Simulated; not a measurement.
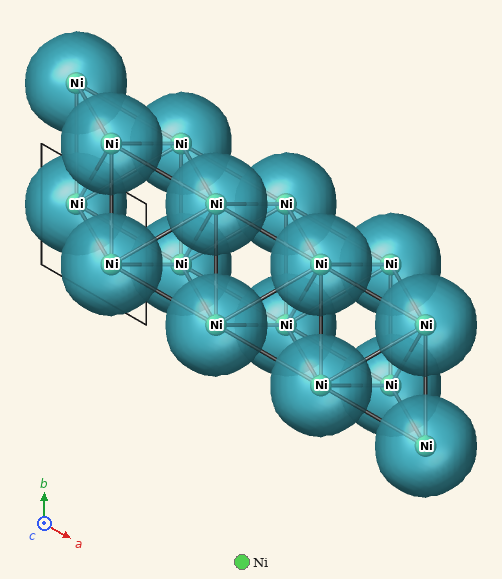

Figure 1: Ni. Isosurface of the valence pseudo-density at 0.4 e/Å³ (cyan), seen along the c axis. Sticks mark near contacts.

Space group P6₃/mmc; a structure from a database of computed crystals, not necessarily the ambient phase; spin-polarised.

Level of theory: Kohn-Sham DFT of a periodic cell, PBE0, built-in PAW.

In a PAW calculation such maps are meaningful between the atoms, not at the nuclei.

```yaml
crystal:
  lattice:
    - [2.44802, 0.00000, 0.00000]
    - [-1.22401, 2.12005, 0.00000]
    - [0.00000, 0.00000, 4.07281]
  atoms:
    - { symbol: Ni, position: [0.66667, 0.33333, 0.75000] }
    - { symbol: Ni, position: [0.33333, 0.66667, 0.25000] }
```

### Which contacts does the surface bridge?

At this value the density breaks into separate islands; it holds about 90 % of the electrons treated as valence (semicore included). It bridges none of the near contacts. It is pinched off along the shortest Ni–Ni (2.45 Å) contacts. On the grid the lowest density along these lines, outside the cores, is 0.33 e/Å³ (Ni–Ni, 2.45 Å).

### Does the calculation give a band gap?

It has no gap at the Fermi level in this calculation.

### How are the moments arranged in this solution?

Parallel moments (a ferromagnetic arrangement) in this solution; site moments Ni: +0.8 μB (×2) in one cell of 2 atoms.

Timing: the PBE0 single point behind this (2 atoms in its input) took 40 s on 2 threads of Arm Neoverse V1, with a peak memory of 0.62 GiB. Command: `dft run input.yaml --threads 2 --pin off --max-ram 5632MiB --backend cpu --events-out ev --progress --plain --runs-dir out`. The host was shared, so the time is rough. The program was a development build.
